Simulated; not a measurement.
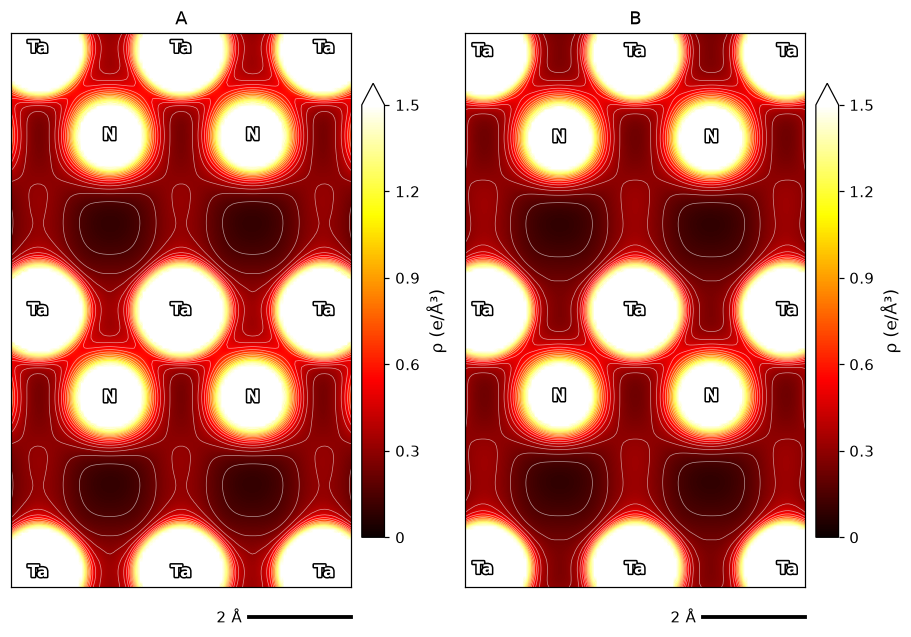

TaN. The valence charge density (pseudo) of two cells that differ in size and shape, on the (110) plane of each (indices in the axes of the calculation cell), at one length scale and on one colour scale; one has 10.6 and the other 11.0 Å³ an atom.

Theory: DFT PBEsol, scalar-relativistic, plane waves, PAW.

The density is the valence pseudo-density of a PAW calculation; it isn't the true density close to the nuclei.

Which is the denser cell? Describe the effect of the change.

Answer. Panel A is the smaller cell, by 4 % in volume. From the larger cell to the smaller, one Ta–Ta contact goes from 2.98 to 2.80 Å, and the density at its midpoint from 0.26 to 0.34 e/Å³; Ta–N goes from 2.25 to 2.21 Å, and the density at its midpoint from 0.52 to 0.57 e/Å³; the pressure goes from −13 to 1.6 GPa.

Two timed runs behind this (PBEsol single point; inputs of 2 atoms) took 4.1 s of wall time each, on one thread of AMD EPYC 9R45 (Zen 5). The hosts were shared with other jobs. The program was a development build.
